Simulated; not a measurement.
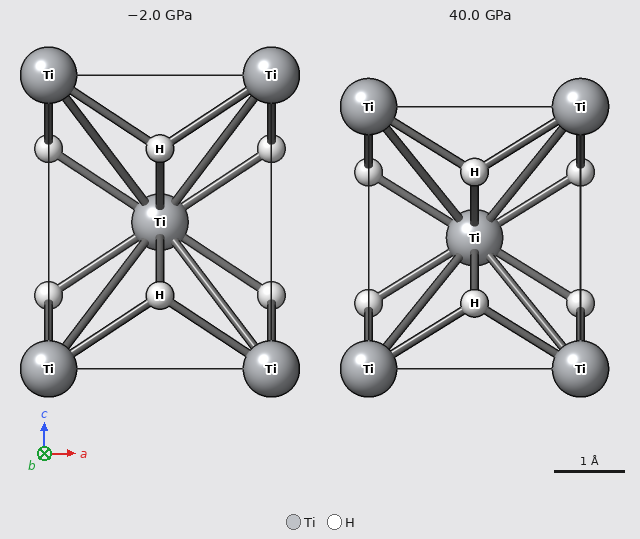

Solid TiH2 (set up in I4/mmm), relaxed (cell and atoms) at several target pressures. The picture shows the first and the last member. A ball-and-stick model of the conventional cell (2 times the calculation's cell), seen along the b axis. Lengths and directions refer to the drawn axes.

Computed with an electronic-structure code: DFT PBE, scalar-relativistic, plane waves, PAW. Set-up: plane-wave cutoff 420 eV; k-point mesh 18 × 18 × 18 at −2.0 to 20.0, 20 × 20 × 20 at 40.0 GPa; occupations gaussian; smearing width 0.1 eV; no spin polarisation; cell and atoms relaxed; force threshold 0.008 eV/Å.

| pressure (GPa) | volume (Å³/atom) | a (Å) | c (Å) |
| --- | --- | --- | --- |
| −2.0 | 7.296 | 3.214 | 4.237 |
| 0.0 | 7.190 | 3.203 | 4.204 |
| 2.0 | 7.090 | 3.190 | 4.179 |
| 5.0 | 6.950 | 3.175 | 4.136 |
| 10.0 | 6.745 | 3.153 | 4.072 |
| 20.0 | ? | ? | ? |
| 40.0 | 5.895 | 3.057 | 3.785 |

Fill in the missing row.

Answer. Murnaghan's form V = V₀(1 + B′P/B₀)^(−1/B′), with V₀ = 7.190 Å³ from the row at zero pressure, fits the other rows with B₀ = 139 GPa and B′ = 3.50 (largest miss 0.003 Å³). At 20.0 GPa it gives 7.190 × (1 + 3.50 × 20.0/139)^(−1/3.50) = 6.399 Å³ per atom. The calculation gives 6.404 Å³/atom (a = 3.114 Å, c = 3.961 Å). The estimate is 0.005 Å³/atom too low. From the first member to the last: Ti–Ti 3.107 → 2.873 Å, Ti–Ti 3.214 → 3.057 Å, H–Ti 1.925 → 1.798 Å.

The whole series:

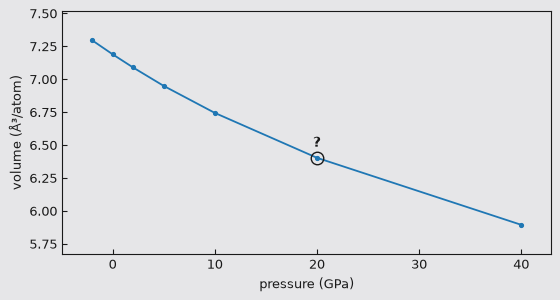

Timing: 7 of the runs behind this (inputs of 3 atoms) took 20 to 27 s of wall time each (median 22 s), on one thread (processor not recorded). Among them: PBE cell relaxation, 22 s. The program was a development build.
